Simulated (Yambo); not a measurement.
System: CdI2-type CdI2, space group P-3m1, 3 atoms in the cell; a = 4.244 Å, c = 6.859 Å (hexagonal axes). Starting point: PBEsol, PseudoDojo 0.4.1 SR PBEsol standard, no spin polarisation, no spin-orbit coupling, 3×3×4 k mesh, 1388 eV cutoff, fixed occupations (Yambo). Many-body step: HF with cutoff of exchange and Vxc 102 Ry.

In PBEsol the smallest gap over these k points is 2.38 eV, with direct gaps of 2.51 eV at Γ and 3.55 eV at A.

### What does HF give?

Over the k points that were corrected, the smallest gap goes from 2.38 eV in PBEsol (A to Γ) to 9.11 eV in HF (direct at Γ), a change of +6.73 eV (+283 %). Counted from the valence top, the lowest empty level moves by +6.73 eV at Γ and +7.03 eV at A: a spread of 0.30 eV on a mean of 6.88 eV, so one scissor shift describes this level well. Only two empty levels a point were corrected, so a higher one could drop under them. The top filled level also moves against the valence top, by +0.13 eV at Γ.

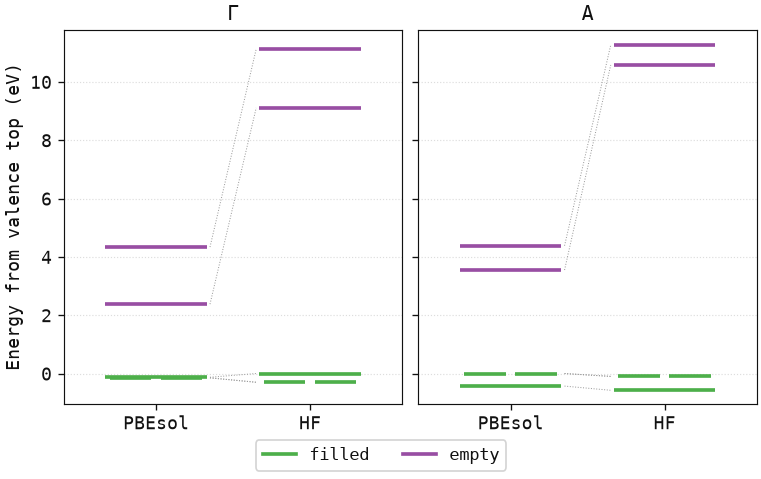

Levels at Γ and A in PBEsol and in HF, each set counted from its own valence top. Only the states that were corrected are drawn, so degenerate partners can be missing.

| k point | PBEsol direct gap (eV) | HF direct gap (eV) |
| --- | --- | --- |
| Γ | 2.51 | 9.11 |
| A | 3.55 | 10.68 |

Hartree-Fock has no screening and overstates gaps by far. The k mesh is coarse (spacing up to 0.57 Å⁻¹), so the values aren't converged. An odd mesh through Γ misses points on the zone boundary, where band edges often lie. Spin-orbit coupling is left out, which matters for I.

Timing: the Yambo run behind this (3 atoms in its input) took 5.3 s (wall time) on one thread of Arm Neoverse V2. The host was shared, so the time is rough. The ground-state run before it isn't counted.
